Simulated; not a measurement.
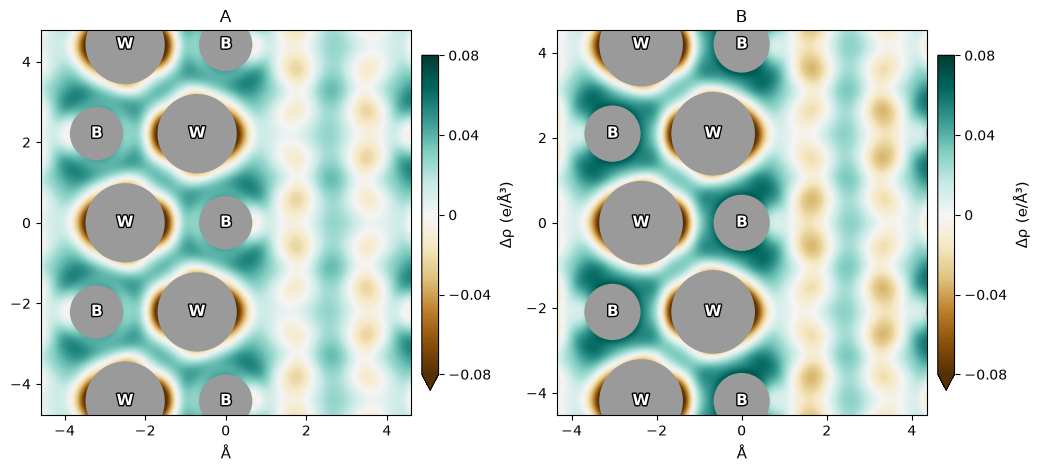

BW: deformation density on the (101) plane of the conventional cell at two volumes, with the same fractional coordinates and one colour scale. Grey discs cover the cores.

Space group Cmcm. The cell comes from a database of computed structures, not from a measurement.

Level of theory: DFT PBE, scalar-relativistic, plane waves, PAW.

How do the two volumes compare, and how does the bonding charge respond?

A is the larger cell: B has 85 % of the volume of A.
The pressure is 4 GPa in A and 85 GPa in B.
The rearranged charge is 0.17 e an atom in A and 0.17 e in B.
The scaled cell isn't relaxed: forces reach 0.6 eV/Å.

Timing: of two timed runs behind this (inputs of 4 atoms), the shorter took 1.7 min of wall time and the longer 1.9 min, on one thread of Arm Neoverse N1. The hosts were shared, so the times are rough. The program was a development build.
